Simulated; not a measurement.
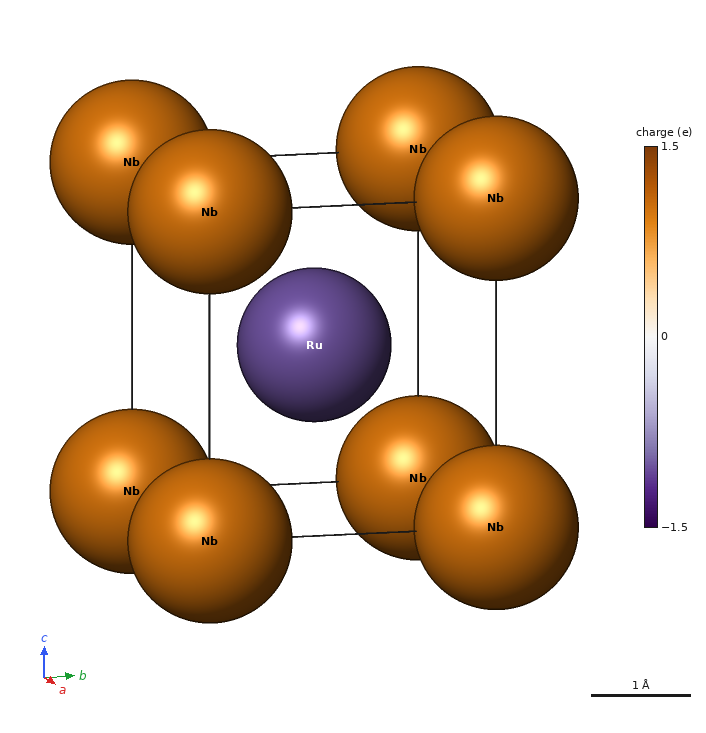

A spheres-only rendering, viewed slightly off an axis. The frame is the simulation cell; atoms at its boundary are shown with their periodic copies. The atoms of this NbRu cell are coloured by their Bader charge.

The numbers come from an electronic-structure code, DFT, PAW plane waves, PBE, spin-orbit, using a cutoff energy of 420 eV, the zone sampled with 9×9×8 points, Fermi-Dirac smearing of 0.1 eV, spinor wavefunctions.

Question: Give the charges by element.

Answer: Most positive: Nb; most negative: Ru. Charges: about Nb +1.0 e; Ru -1.0 e.

The picture shows a structure as deposited in the Crystallography Open Database, scaled to 101.8 % of the listed volume; the geometry isn't optimised. A calculation with the program used it as input.

At this level of theory the cell isn't at rest (compressed, at 8 GPa), so its distances can differ from those at equilibrium, the more so the softer the solid.

The run behind this (2 atoms in its input) took 31 s of wall time on 2 threads (processor not recorded). The program was a development build.
